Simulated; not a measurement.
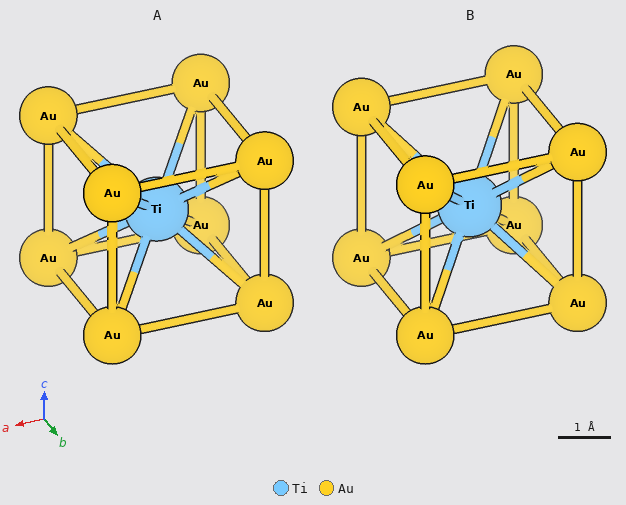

Two geometries of crystalline TiAu (set up in Pm-3m): one is the relaxed structure, the other was perturbed away from it. Style: ball-and-stick. Shown: the cell of the calculation, from a free direction.

The calculation used DFT PBEsol, scalar-relativistic, plane waves, PAW. Set-up: plane-wave cutoff 420 eV; k-point mesh 14 × 14 × 14; occupations gaussian; smearing width 0.1 eV; no spin polarisation.

Which is the distorted one, and what does the distortion cost?

Structure B is the perturbed one. Strain along c alone, +6.0 %, is applied. Symmetry leaves the atoms no freedom, so this is a single point. Near-neighbour distances before and after: Ti–Ti 3.218 → 3.218 to 3.411 Å, Au–Au 3.218 → 3.218 to 3.411 Å, Au–Ti 2.787 → 2.844 Å. The space group (tolerance 0.01 Å) goes from Pm-3m (No. 221) to P4/mmm (No. 123). Energy change: +25.7 meV per atom. The pressure goes from 0.0 to −8.3 GPa. The principal stresses (compression positive) are −7.6 GPa along c and −8.6 GPa across it. All forces vanish by symmetry.

Time and hardware: of two of the runs behind this (PBEsol single point; inputs of 2 atoms), the shorter needed 3.3 s of wall time and the longer 7.1 s, on one thread (processor not recorded). The program was a development build.
